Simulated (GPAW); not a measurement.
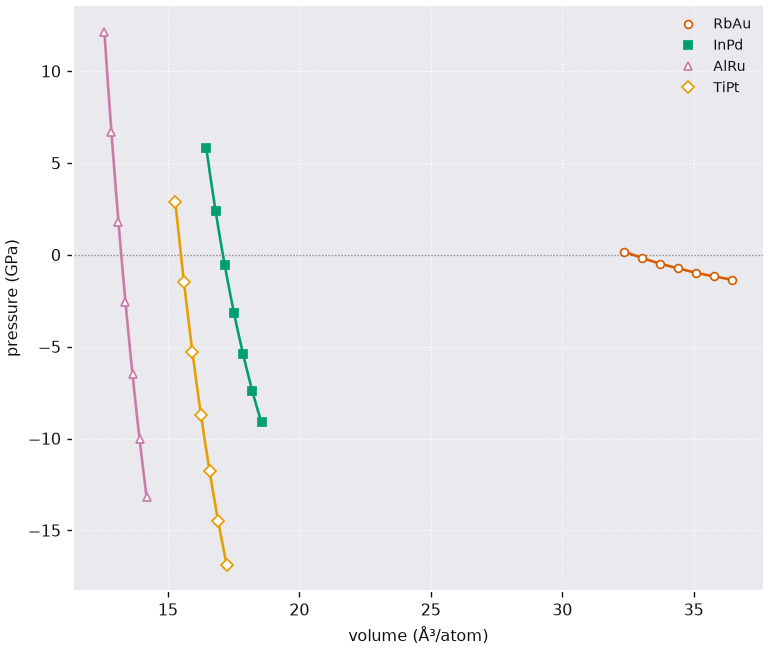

The plot gives the computed pressure against volume, with one curve for each compound, for AlRu, InPd, RbAu and TiPt (all in space group Pm-3m (No. 221)).

Calculation (GPAW 26.7.0): PAW DFT in plane waves, on a grid or in atomic orbitals, no spin polarisation; energies at scaled volumes of the given cell, shape and fractions fixed, counted from the fit's minimum, third-order Birch-Murnaghan fit. Level: PBEsol.

| setting | value |
| --- | --- |
| occupations | Fermi–Dirac |
| smearing width | 0.05 eV |
| potentials | PAW data sets made by gpaw setup for the functional |
| wave cutoff | 600 eV |

Settings that differ: RbAu: k mesh 7×7×7; InPd: k mesh 8×8×8; AlRu: k mesh 9×9×9; TiPt: k mesh 8×8×8.

Tabulate the plotted points.

RbAu:
```json
{"volume (Å³/atom)": "32.35", "pressure (GPa)": "0.18"}
{"volume (Å³/atom)": "33.03", "pressure (GPa)": "-0.16"}
{"volume (Å³/atom)": "33.72", "pressure (GPa)": "-0.47"}
{"volume (Å³/atom)": "34.41", "pressure (GPa)": "-0.73"}
{"volume (Å³/atom)": "35.10", "pressure (GPa)": "-0.97"}
{"volume (Å³/atom)": "35.79", "pressure (GPa)": "-1.17"}
{"volume (Å³/atom)": "36.47", "pressure (GPa)": "-1.35"}
```

InPd:
```json
{"volume (Å³/atom)": "16.46", "pressure (GPa)": "5.81"}
{"volume (Å³/atom)": "16.81", "pressure (GPa)": "2.42"}
{"volume (Å³/atom)": "17.16", "pressure (GPa)": "-0.55"}
{"volume (Å³/atom)": "17.51", "pressure (GPa)": "-3.14"}
{"volume (Å³/atom)": "17.86", "pressure (GPa)": "-5.41"}
{"volume (Å³/atom)": "18.21", "pressure (GPa)": "-7.41"}
{"volume (Å³/atom)": "18.56", "pressure (GPa)": "-9.12"}
```

AlRu:
```json
{"volume (Å³/atom)": "12.58", "pressure (GPa)": "12.16"}
{"volume (Å³/atom)": "12.85", "pressure (GPa)": "6.70"}
{"volume (Å³/atom)": "13.12", "pressure (GPa)": "1.81"}
{"volume (Å³/atom)": "13.39", "pressure (GPa)": "-2.57"}
{"volume (Å³/atom)": "13.65", "pressure (GPa)": "-6.50"}
{"volume (Å³/atom)": "13.92", "pressure (GPa)": "-10.02"}
{"volume (Å³/atom)": "14.19", "pressure (GPa)": "-13.18"}
```

TiPt:
```json
{"volume (Å³/atom)": "15.29", "pressure (GPa)": "2.86"}
{"volume (Å³/atom)": "15.61", "pressure (GPa)": "-1.46"}
{"volume (Å³/atom)": "15.94", "pressure (GPa)": "-5.31"}
{"volume (Å³/atom)": "16.26", "pressure (GPa)": "-8.73"}
{"volume (Å³/atom)": "16.59", "pressure (GPa)": "-11.77"}
{"volume (Å³/atom)": "16.91", "pressure (GPa)": "-14.47"}
{"volume (Å³/atom)": "17.24", "pressure (GPa)": "-16.86"}
```

Keep in mind: spin-orbit coupling left out, heavy elements (RbAu, TiPt).

Run times: 4 timed runs behind this (PBEsol equation of state; inputs of 2 atoms) needed 82 s to 2.1 min of wall time each, on one thread of Arm Neoverse V2. The hosts were shared with other jobs, which can slow a run.
